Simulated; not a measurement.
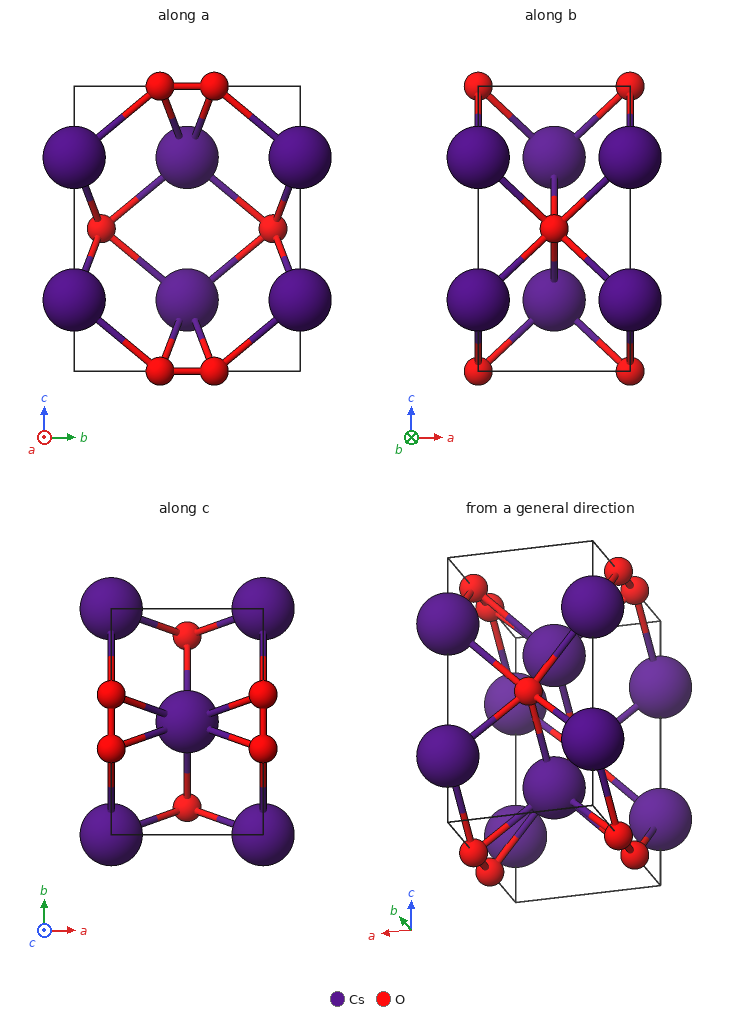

A ball-and-stick picture of a crystal structure, seen along the a axis, along the b axis, along the c axis and from a general direction. The conventional unit cell is drawn as a box.

**What is the chemical formula?**

CsO. The cell holds 4 Cs, 4 O, counting shared atoms by their share.

**Give the crystal system and centring.**

Body-centred orthorhombic.

**Describe the environment of the Cs atoms.**

Each Cs has six O.

**Describe the connectivity.**

With all bonds counted the structure is a three-dimensional framework. Leaving out the bonds to Cs, what remains is separate O2 groups.

Its origin is a structure as deposited in the Crystallography Open Database. The cell was then strained or its atoms displaced on purpose. It was run through an electronic-structure code as a DFT input.

Timing: the LDA single point behind this (4 atoms in its input) took 12 s on one thread of Arm Neoverse V2, with a peak memory of 0.41 GiB. The host was shared, so the time is rough. The program was a development build.
